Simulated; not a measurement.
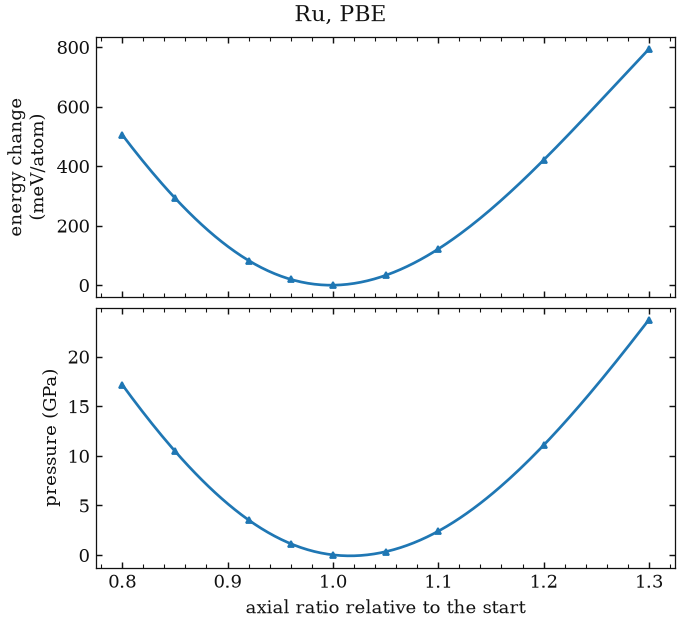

Method: deformation of a crystal at fixed volume, lengths along the axis scaled against those across it, fractional coordinates fixed, by plane-wave density functional theory with PAW datasets, free energies less that of the undisturbed cell, pressure positive in compression; scalar-relativistic. Level: PBE, no spin polarisation.

wave cutoff 420 eV; k mesh 30×30×16; occupations Gaussian; smearing width 0.15 eV; k shift (0, 0, 0) (mesh steps); start relaxed; path axial; axis direction (0, 0, 1) (Cartesian unit vector).

Structure:
```xyz
2
Lattice="2.7200 0.0000 0.0000 -1.3600 2.3556 0.0000 0.0000 0.0000 4.2968" Properties=species:S:1:pos:R:3 pbc="T T T"
Ru    0.0000    1.5704    1.0742
Ru    1.3600    0.7852    3.2226
```

Energy change and pressure against relative axial ratio for Ru, space group P6_3/mmc (No. 194).

The energy change is 506 meV/atom at relative axial ratio 0.80 and 794 meV/atom at 1.30; the lowest computed point is at relative axial ratio 1.00 (0 meV/atom), in a single well. The pressure goes from 17.2 GPa at relative axial ratio 0.80 to 23.7 GPa at 1.30, not monotonically, with a low of 0.0 GPa at 1.00.

Keep in mind: the atomic fractions, and in a volume scan the shape, are frozen while scaling, which makes layered, chain and framework solids too stiff.

Time and hardware: 9 of the runs behind this (PBE single point; inputs of 2 atoms) took 40 to 57 s of wall time each (median 44 s), on one thread of Intel Xeon at 2.5 GHz (Skylake/Cascade Lake). Launch command: `dft run input.yaml --threads 1 --pin off --max-ram 2560MiB --backend cpu --events-out ev --progress --plain --runs-dir out`. The hosts were shared with other jobs. The program was a development build.
